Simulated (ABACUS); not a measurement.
## Energy of HoBi along an even scaling of the cell

System: HoBi (Fm-3m, 2 atoms in the cell).
Method: Kohn-Sham DFT of a periodic cell, PBE, PseudoDojo NC SR 0.4.1 PBE standard, lanthanides 3+ (f in core), spin-polarised (ABACUS 3.10.1).

The 7 runs differ only in the geometry, by an even scaling of the cell at fixed fractional positions. The structure derives from an entry of the Crystallography Open Database.

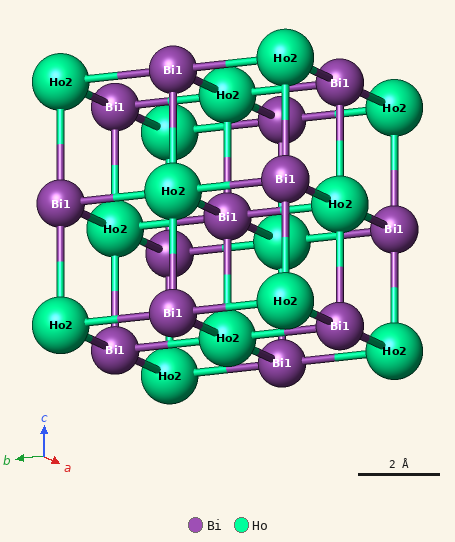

Figure 1. The structure of run 4 (ball-and-stick view of the cell 4 times as large as that of the calculation, set on its symmetry axes, seen at an oblique angle; atoms are numbered from 1 in the order of the input).

### Input file of run 4
```
INPUT_PARAMETERS
suffix              HoBi
calculation         scf
basis_type          pw
pseudo_dir          ./
symmetry            1
dft_functional      pbe
ecutwfc             66
pseudo_rcut         10
nspin               2
nbands              17
ks_solver           dav
smearing_method     fd
smearing_sigma      0.00367493
scf_thr             1e-08
scf_nmax            100
mixing_type         broyden
mixing_beta         0.4
cal_force           1
cal_stress          1
kpar                4
```

### File STRU of run 4
```
ATOMIC_SPECIES
Bi 208.9804 Bi.upf
Ho 164.9303 Ho.upf

LATTICE_CONSTANT
1.8897261246

LATTICE_VECTORS
0.0000000000 3.1140000000 3.1140000000
3.1140000000 0.0000000000 3.1140000000
3.1140000000 3.1140000000 0.0000000000

ATOMIC_POSITIONS
Direct

Bi
0.0
1
0.5000000000 0.5000000000 0.5000000000 1 1 1 mag 0

Ho
0.0
1
0.0000000000 0.0000000000 0.0000000000 1 1 1 mag 0
```

### File KPT of run 4
```
K_POINTS
0
Gamma
7 7 7 0 0 0
```

Command:
```bash
OMP_NUM_THREADS=1 mpirun -np 4 abacus > log
```

Run 5 differs from it as follows:
```diff
-0.0000000000 3.1140000000 3.1140000000
-3.1140000000 0.0000000000 3.1140000000
-3.1140000000 3.1140000000 0.0000000000
+0.0000000000 3.1346231176 3.1346231176
+3.1346231176 0.0000000000 3.1346231176
+3.1346231176 3.1346231176 0.0000000000
```

### Results, with one run withheld

| run | volume per atom (Å³) | free energy per atom, from the lowest run given (meV) | pressure (GPa) |
| --- | --- | --- | --- |
| 1 | 28.385 | 51.96 | 6.34 |
| 2 | 28.989 | 31.03 | 4.72 |
| 3 | 29.593 | 15.89 | 3.27 |
| 4 | 30.196 | 5.98 | 1.94 |
| 5 | 30.800 | ? | ? |
| 6 | 31.404 | 0.00 | −0.34 |
| 7 | 32.008 | 3.07 | −1.33 |

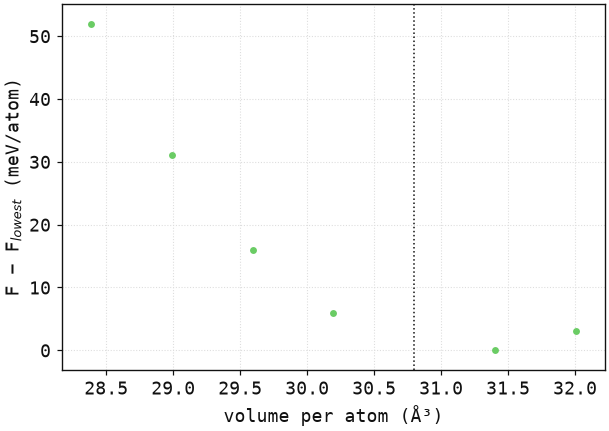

Figure 2. Free energy per atom of the runs given; the dotted line marks run 5.

Fit the runs given and predict run 5.

A cubic polynomial in V^(−2/3) (the Birch–Murnaghan form), fitted to the 6 runs given, misses them by at most 0.01 meV per atom. With x = V^(−2/3) − 0.10346 Å⁻², it reads F = 7.9361 + 6219.2 x + 1.1906e+06 x² − 1.1348e+05 x³ (meV per atom). At run 5 it gives 0.83 meV per atom, and the run itself gives 0.83. The slope of the fit gives a pressure −dF/dV of 0.78 GPa there, and the run prints 0.75 GPa. The fit has its minimum at 31.224 Å³ per atom, where V d²F/dV² gives 55.3 GPa: the bulk modulus at this level, since symmetry fixes the shape and the positions.

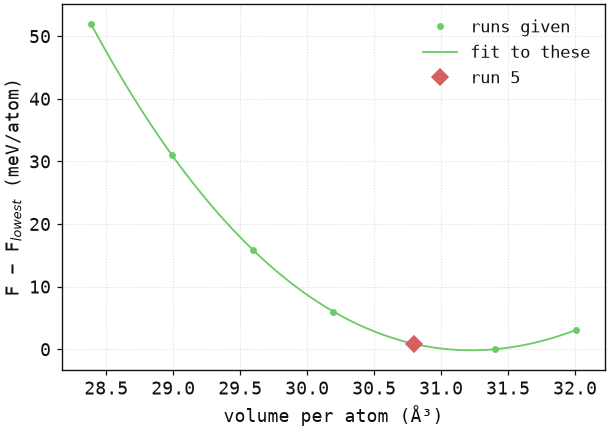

Figure 3. The fit and the withheld run.

### Some lines of the output (run 5)
```
[...]
 E_Fermi        0.8028698591         10.9236048364
 E_Fermi        0.8036560104         10.9343009733
 E_Fermi        0.8040959942         10.9402872605
 E_Fermi        0.8042986033         10.9430438978
 E_Fermi        0.8043857328         10.9442293566
 E_Fermi        0.8043879283         10.9442592279
 E_Fermi        0.8043874847         10.9442531916
 E_Fermi        0.8043901696         10.9442897218
 E_KS(sigma->0) -252.5316716670      -3435.8696601362
 E_Fermi        0.8043918133         10.9443120854
 final etot is -3435.8714011 eV
 EFERMI = 10.944312085 eV
 TOTAL-PRESSURE: 7.498472 KBAR
 !FINAL_ETOT_IS -3435.8714011064857914 eV
```

Notes: Points of doubt noted for this run: f electrons in core. Spin–orbit coupling is left out, which matters for Bi.

Time and hardware: 7 timed runs behind this (PBE equation of state; inputs of 2 atoms) took 13 to 15 s of wall time each (median 13 s), on 4 MPI ranks of Intel Xeon Platinum 8488C (Sapphire Rapids). The hosts were shared with other jobs, which can slow a run.
